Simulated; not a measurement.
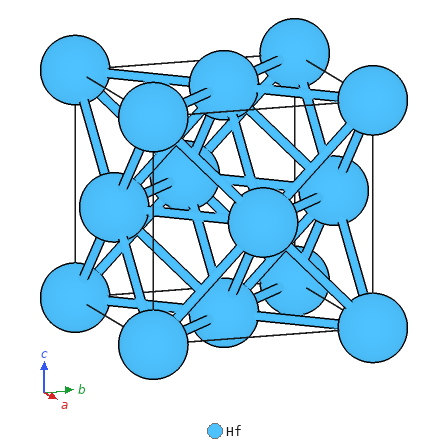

System: Hf, space group Fm-3m (No. 225). The picture shows the conventional cell.

Structure:
```yaml
crystal:
  lattice:
    - [0.00000, 2.22000, 2.22000]
    - [2.22000, 0.00000, 2.22000]
    - [2.22000, 2.22000, 0.00000]
  atoms:
    - { symbol: Hf, position: [0.00000, 0.00000, 0.00000] }
```

Input of one of the runs behind the figure:
```
crystal:
  lattice:
    - [0.0, 2.22, 2.22]
    - [2.22, 0.0, 2.22]
    - [2.22, 2.22, 0.0]
  atoms:
    - { symbol: Hf, position: [0.0, 0.0, 0.0] }
kpoints:
  mp_grid: { grid: [13, 13, 13] }
  band_path:
    path:
      - [0.0, 0.0, 0.0]
      - [0.5, 0.0, 0.5]
      - [0.625, 0.25, 0.625]
      - [0.375, 0.375, 0.75]
      - [0.0, 0.0, 0.0]
      - [0.5, 0.5, 0.5]
      - [0.5, 0.25, 0.75]
      - [0.5, 0.0, 0.5]
    npoints: 8
scf:
  occupations: { method: fermi_dirac, width: 0.03 }
hamiltonian:
  xc: pbe
  pseudopotentials: { kind: paw }
output:
  forces: true
  stress: true
  eigenvalues: true
  efg: { contact_densities: true }
  populations: true
  bader: true
  dos: { projected: true, de: 0.2, e_range: [-14, 8] }
```

How it was computed, with an electronic-structure code: periodic Kohn-Sham DFT of a crystal at fixed atoms, scaled to the stated factor times the given cell; pressure positive in compression. Level: PBE.

- method: frozen-core PAW
- relativity: scalar
- k mesh: 13×13×13
- occupations: Fermi–Dirac
- smearing width: 0.03 eV
- wave cutoff: 420 eV
- PAW set: soft_2

V(given) is 21.88 Å³/atom.

What does the calculation give for the pressure against V/V(given)? The V/V(given) takes the values 0.96, 0.98, 1.00, 1.02, 1.04.

The pressure falls from 8.300 GPa at V/V(given) 0.96 to −0.983 GPa at 1.04, and changes sign near 1.03. The volume at zero pressure from a fit of the pressures is 22.5 Å³/atom. The bulk modulus from that fit is 104 GPa.

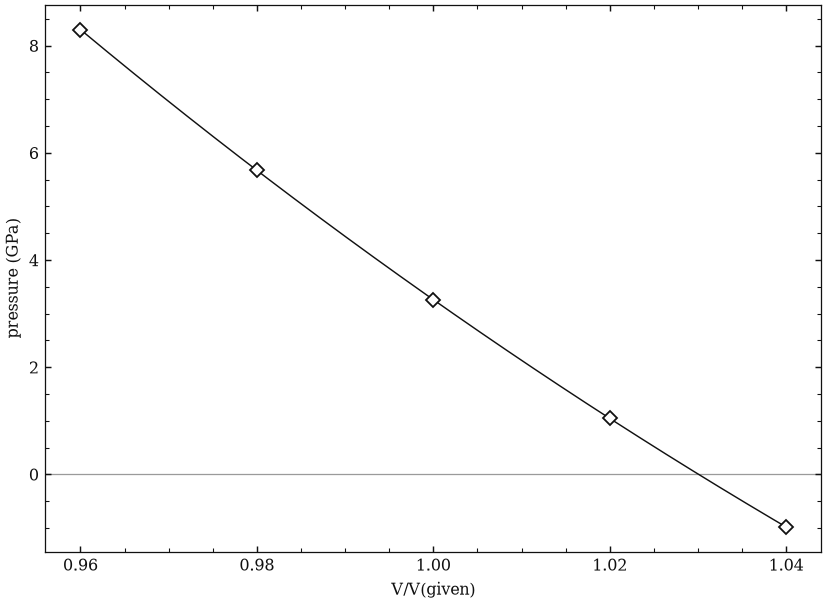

Limits of the calculation: no spin-orbit coupling on heavy atoms.

Time and hardware: 5 timed runs behind this took 3.7 to 6.3 s of wall time each (median 4.2 s), on one thread of Arm Neoverse V1 (where recorded). Some hosts were shared, and the program was a development build.
